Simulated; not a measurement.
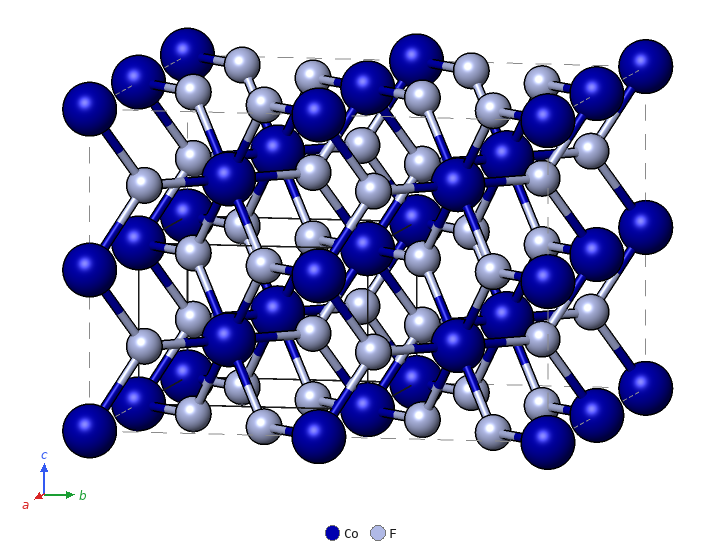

A ball-and-stick rendering, viewed slightly off an axis. The solid box is one conventional unit cell, and 2×2×2 cells are shown. Cell: a = 4.658 Å, b = 4.658 Å, c = 3.221 Å, α = 90.00°, β = 90.00°, γ = 90.00°.

The solid is CoF$_{2}$. It is primitive tetragonal, space group P4_2/mnm (No. 136). This arrangement goes by the name rutile. The cell comprises 2 formula units: 2 Co, 4 F. Co sits among six F in a distorted octahedral arrangement at about 2.0 to 2.1 Å. The F atoms are each bonded to three Co at about 2.0 to 2.1 Å. The bonds build a three-dimensional framework.

Its origin is a structure based on an entry of the Crystallography Open Database. It was relaxed at fixed volume with DFT PBE, scalar-relativistic, plane waves, PAW.

Time and hardware: the PBE fixed-volume relaxation behind this (6 atoms in its input) needed 65 s (wall time) on one thread of AMD EPYC 9R45 (Zen 5). The host was shared, and the program was a development build.
